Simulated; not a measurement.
Run report: Al5FeP6 (charge −1), single-point calculation (part 1 of 3)

- system: Al5FeP6 (defect cell, 12 atoms in the cell, total charge −1)
- method: DFT, PBE, plane waves, PAW, spin-polarised

The structure derives from a Materials Project entry. Figures and captions count atoms from 1; the log counts them from 0 in places.

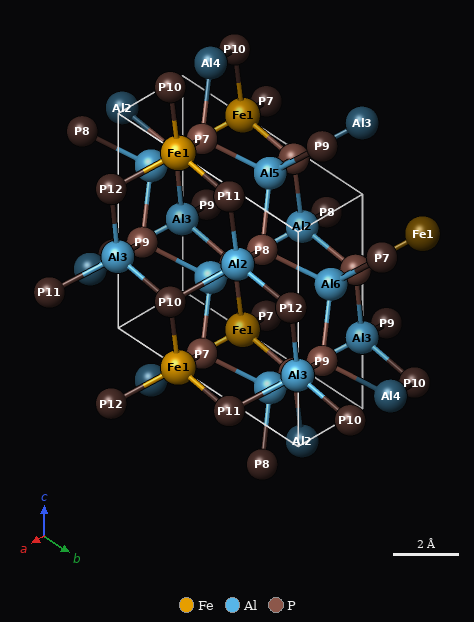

Figure 1. The input geometry (ball-and-stick view of the cell of the calculation, seen slightly off an axis; neighbours outside the cell are drawn fainter; atoms are numbered from 1 in the order of the input).

## The input
```yaml
crystal:
  lattice:
    - [0.0, 0.0, -6.38084243]
    - [-1.0e-10, 6.7335595621, 0.0]
    - [5.8314336387, -3.366779781, 0.0]
  atoms:
    - { symbol: Fe, position: [0.9988619468, 0.3333333333, 0.0], spin: 4.0 }
    - { symbol: Al, position: [1.0062084837, 0.6666666667, 0.6666666667] }
    - { symbol: Al, position: [1.0062084837, 0.0, 0.3333333333] }
    - { symbol: Al, position: [0.4957503031, 0.3333333333, 0.3307318143] }
    - { symbol: Al, position: [0.4957503031, 0.6640651476, 1.0] }
    - { symbol: Al, position: [0.4957503031, 0.002601519, 0.6692681857] }
    - { symbol: P, position: [0.6298173049, 0.3333333333, 0.0] }
    - { symbol: P, position: [0.6267721855, 0.6666666667, 0.6666666667] }
    - { symbol: P, position: [0.6267721855, 0.0, 0.3333333333] }
    - { symbol: P, position: [0.1227028334, 0.3333333333, 0.3280277543] }
    - { symbol: P, position: [0.1227028334, 0.6613610876, 1.0] }
    - { symbol: P, position: [0.1227028334, 0.0053055791, 0.6719722457] }
  host:
    lattice:
      - [3.8876224258, 0.0, 0.0]
      - [-1.9438112129, 3.366779781, 0.0]
      - [0.0, 0.0, 6.38084243]
    atoms:
      - { symbol: Al, position: [0.3333333333, 0.6666666667, 4.68389e-05] }
      - { symbol: Al, position: [0.6666666667, 0.3333333333, 0.5000468389] }
      - { symbol: P, position: [0.3333333333, 0.6666666667, 0.3749531611] }
      - { symbol: P, position: [0.6666666667, 0.3333333333, 0.8749531611] }
  symmetry: { detect: false }
total_charge: -1
basis:
  ecutwfc: 420
  xc_grid: 2
kpoints:
  mp_grid: { grid: [2, 3, 3], shift: [0.5, 0.0, 0.0] }
hamiltonian:
  xc: pbe
scf:
  occupations: { method: gaussian, width: 0.01 }
output:
  forces: true
  eigenvalues: true
magnetization:
  spin_polarized: true
```

Command:
```bash
dft run input.yaml --threads 4 --pin off --max-ram 8192MiB --backend cpu --events-out ev --progress --plain --runs-dir out
```

## Log
```
Engine: dft, x86_64-unknown-linux-gnu
Pseudopotentials: kind: paw
Pseudopotential: Fe, paw, valence charge 16, recommended cutoff 420 eV (normal), Fe.paw
Pseudopotential: Al, paw, valence charge 3, recommended cutoff 420 eV (normal), Al.paw
Pseudopotential: P, paw, valence charge 5, recommended cutoff 420 eV (normal), P.paw
Functional definition: PBE
  parameter kappa = 0.804
  parameter beta = 0.06672455060314922
  exchange = pbe_x(kappa = kappa, mu = beta*pi^2/3)
  correlation = pbe_c(beta = beta)
Crystal: 12 atoms, lattice volume = 250.552 Å³
Basis set: ecut = 420 eV, 4929 PW (Γ), exchange–correlation on 90×96×96 points (8 copies of the dense FFT grid, shifted against one another)
Bands: 45, of which v1, the nominal top of the filled ones, is band 31 counted from 1 (30 counted from 0)
Symmetry: 1 space group operations
k-points: 9 of 18 (time reversal used)
Non-local potential: Fe, projectors of the file, l = 0: 3, l = 1: 2, l = 2: 3, l = 3: 1
Non-local potential: Al, projectors of the file, l = 0: 2, l = 1: 2, l = 2: 1
Non-local potential: P, projectors of the file, l = 0: 2, l = 1: 2, l = 2: 2
PAW form: soft (Blöchl's): semilocal exchange-correlation on the pseudo side does not see the compensation charge
PAW one-centre angular grid: Fe, 590 points (default); XC on 64 Gauss nodes
PAW one-centre angular grid: Al, 110 points (default); XC on 64 Gauss nodes
PAW one-centre angular grid: P, 110 points (default); XC on 64 Gauss nodes
Initial density: superposition of atomic densities (chi_scale 0.1, normalization cell)
Starting moments: Σ|m| = 4 μB on 1 of 12 sites
Initial wavefunctions: pseudopotential atomic-orbital guess
Functional: x = pbe(κ = 0.804, μ = 0.2195149727645171), c = pbe(β = 0.06672455060314922)
```

Timing: the run behind this (12 atoms in its input) took 30 s on 4 threads of Intel Xeon Platinum 8581C (Emerald Rapids), with a peak memory of 0.95 GiB. The machine was shared with other jobs. The program was a development build.
